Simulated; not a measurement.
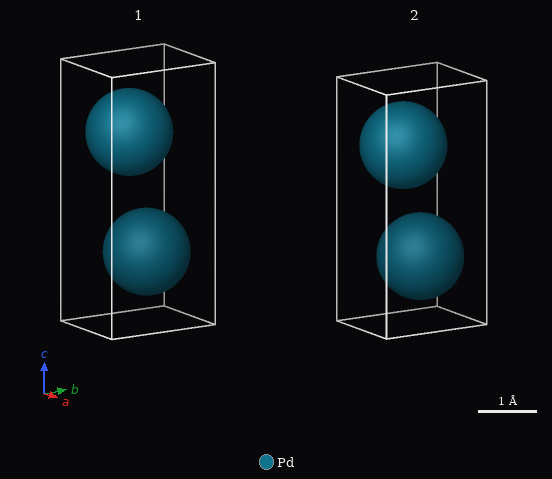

Two geometries of a crystal of Pd (a generated structure, set up in P6_3/mmc) (coarse preliminary run), drawn at one scale. One is the start of a relaxation, the other its converged end. A spheres-only model of the cell of the calculation, seen slightly off an axis.

Level of theory: DFT r2SCAN, scalar-relativistic, plane waves, PAW. (plane-wave cutoff 500 eV; k-point mesh 12 × 12 × 6; occupations gaussian; smearing width 0.1 eV; no spin polarisation; cell and atoms relaxed; force threshold 0.05 eV/Å; at most 60 steps)

Which one is relaxed?

Structure 1 is the relaxed one. Case: Rh → Pd on all its sites, cell and atoms relaxed. The energy falls by 175 meV per atom in 4 accepted moves (5 points after the start). All forces vanish by symmetry, so only the cell relaxes. Pressure: 33.83 GPa at the start and 0.10 GPa at the end. At 1 point the geometry stayed and the basis and grid were re-selected for the new cell (energy shift of 4.1 meV per atom at most each time). No atom moves by more than 0.005 Å relative to the cell. Cell: a = b 2.665 → 2.742 Å (+2.9 %), c 4.286 → 4.603 Å (+7.4 %). Volume +13.7 %. Some distances before and after: Pd–Pd 2.638 → 2.793 Å, Pd–Pd 2.665 → 2.742 Å. The space group stays P6_3/mmc (No. 194). The run took 27 s on 1 thread of Arm Neoverse V2, with other jobs on the host, peak memory 0.41 GiB.
